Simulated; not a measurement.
Mo2N

Input file:

```
crystal:
  lattice:
    - [-2.1, 2.1, 4.0]
    - [2.1, -2.1, 4.0]
    - [2.1, 2.1, -4.0]
  atoms:
    - { symbol: Mo, position: [0.742, 0.742, 0.0] }
    - { symbol: Mo, position: [0.492, 0.992, 0.5] }
    - { symbol: Mo, position: [0.008, 0.508, 0.5] }
    - { symbol: Mo, position: [0.258, 0.258, 0.0] }
    - { symbol: "N", position: [0.75, 0.25, 0.5] }
    - { symbol: "N", position: [0.0, 0.0, 0.0] }
hamiltonian:
  xc: r2scan
  pseudopotentials: { kind: paw }
kpoints:
  mp_grid: { grid: [9, 9, 9] }
scf:
  occupations: { method: fermi_dirac, width: 0.05 }
output:
  forces: true
  stress: true
  eigenvalues: true
  write_density: true
  write_potential: true
  elf: true
  volumetric_format: npy
relax:
  f_tol: 0.01
  max_steps: 40
  cell: { stress_tol: 0.05, p_target: 2.0 }
```

Run with:

```sh
dft run input.yaml --threads 2 --pin off --max-ram 5632MiB --backend cpu --events-out ev --progress --plain --runs-dir out
```

Below, planes, directions and counts refer to the conventional cell (a = 4.25 Å, b = 4.25 Å, c = 7.90 Å, α = 90.00°, β = 90.00°, γ = 90.00°).

The fields are those of the relaxed geometry.

Space group I4₁/amd; computed pressure about 2 GPa in this cell.

The calculation used Kohn-Sham DFT of a periodic cell, r2SCAN, built-in PAW.

Predict the valence pseudo-density and electron localisation function between the atoms.

Answer. Mo–N (2.09 Å): the density is about 0.72 e/Å³ at the midpoint; the ELF peaks at about 0.80 in the valence shell of N, 0.6 Å from its nucleus, and is about 0.20 at the midpoint.
Mo–Mo (2.75 Å): ρ at the midpoint is about 0.39 e/Å³; the ELF is about 0.35 at the midpoint.
Mo–N (2.13 Å): ρ at the midpoint is about 0.64 e/Å³; the ELF peaks at about 0.80 in the valence shell of N, 0.6 Å from its nucleus, and is about 0.20 at the midpoint.

Metal or insulator at this level of theory?

Answer. It has no gap at the Fermi level in this calculation; for some compounds with open d or f shells that is a failure of the functional, or of the magnetic order tried, and not a property.

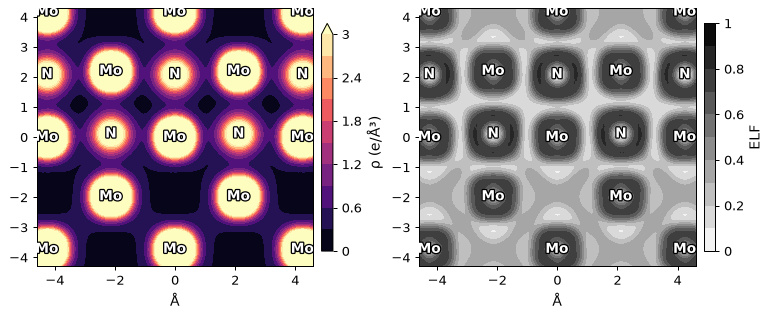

Computed valence pseudo-density and electron localisation function on the (010) plane of the conventional cell, in this order. 

The density is the valence pseudo-density of a PAW calculation; it isn't the true density close to the nuclei.

Run time: the r2SCAN cell relaxation behind this (6 atoms in its input) took 1.9 min (wall time) on 2 threads of Arm Neoverse V1, with a peak memory of 0.79 GiB. The host was shared, and the program was a development build.
